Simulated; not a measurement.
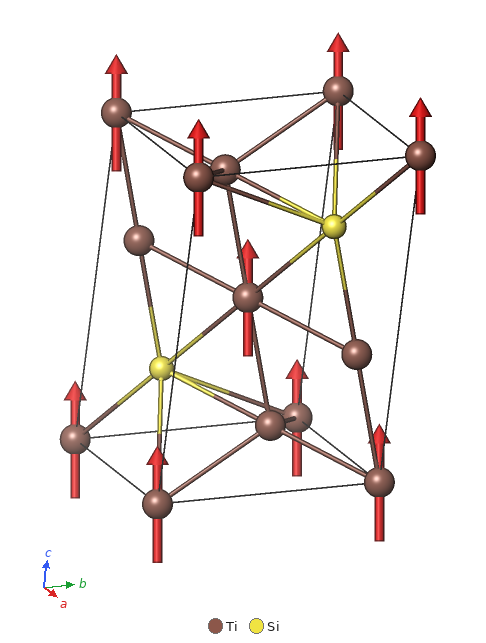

This ball-and-stick model is shown slightly off an axis. Thin lines show the simulation cell, with boundary atoms drawn in all their periodic places. Arrows are the site magnetic moments above 0.25 μB (those induced on non-metal atoms are left out); longer means larger, and red and blue are up and down (without spin-orbit coupling the axis itself is arbitrary).

This is the state reached for Ti3Si. Calculation details: DFT PBEsol, scalar-relativistic, plane waves, PAW; a 420 eV plane-wave basis, 12×12×10 k-points, Gaussian smearing of 0.15 eV, collinear spins.

Q: Name the magnetic order and give the moments.

A: Ferromagnetic (within this cell). Site moments: 2 Ti +0.7 μB. The net spin moment of the whole cell is 2.6 μB, including what lies between the atoms and on sites without an arrow.

Origin of the cell: a structure listed in the Materials Project. Earlier steps of the study, as a rule a relaxation of our own, may have changed the cell and positions, so they can lie some per cent off the listed ones. The program was used for an electronic-structure calculation on it.

Time and hardware: the PBEsol single point behind this (8 atoms in its input) took 3.6 min of wall time on 2 threads of AMD EPYC 7R43 (Zen 3), with a peak memory of 2.8 GiB. Command: `dft run input.yaml --threads 2 --pin off --max-ram 5120MiB --backend cpu --events-out ev --progress --plain --runs-dir out`. The host was shared, so the time is rough. The program was a development build.
